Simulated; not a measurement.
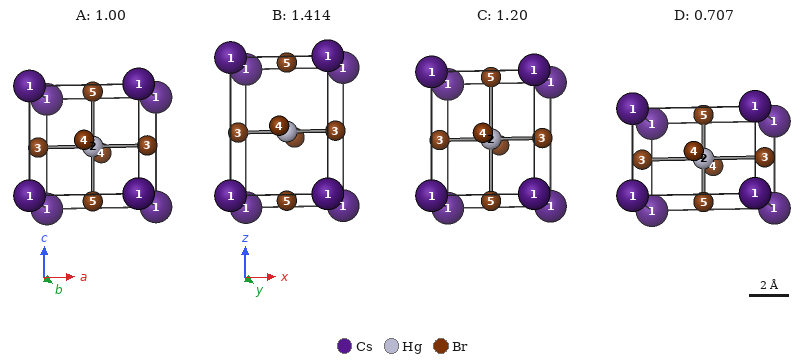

A scan of solid CsHgBr3 (Pm-3m): the ratio of the cell's length along z to its lengths across, counted as 1 for the reference, is changed at fixed volume (a tetragonal or Bain path), with the atoms kept at their fractional coordinates. x, y and z are the Cartesian axes of the input. Style: ball-and-stick. Shown: the cell of the calculation, along the b axis, with a slight tilt.

These are results of an electronic-structure code, DFT r2SCAN, scalar-relativistic, plane waves, PAW, not measurements. (plane-wave cutoff 500 eV; k-point mesh 10 × 10 × 10; occupations gaussian; smearing width 0.15 eV; no spin polarisation). Energies (free energies at the smearing named) are counted from the cell as listed in its source, which wasn't relaxed.

Order these geometries by energy, lowest first.

Answer. Lowest first: A (the relative ratio 1.00, 0 meV/atom), C (the relative ratio 1.20, 36 meV/atom), B (the relative ratio 1.414, 149 meV/atom), D (the relative ratio 0.707, 314 meV/atom). Over the whole scan: of the computed points the lowest is at the relative ratio 1.00, 0 meV/atom. The unrelaxed reference is under a pressure of −2.0 GPa. The distortion takes the space group from Pm-3m to P4/mmm. At the relative ratio 1.414 the cell of the drawing goes a 5.770 → 5.141 Å, b 5.770 → 5.141 Å, c 5.770 → 7.269 Å.

Timing: 5 of the runs behind this (r2SCAN single point; inputs of 5 atoms) took 38 s to 1.8 min of wall time each (median 1.8 min), on one thread of Arm Neoverse V1 or Arm Neoverse V2. Launch command: `dft run input.yaml --threads 1 --pin off --max-ram 2560MiB --backend cpu --events-out ev --progress --plain --runs-dir out`. The hosts were shared, so the times are rough. The program was a development build.
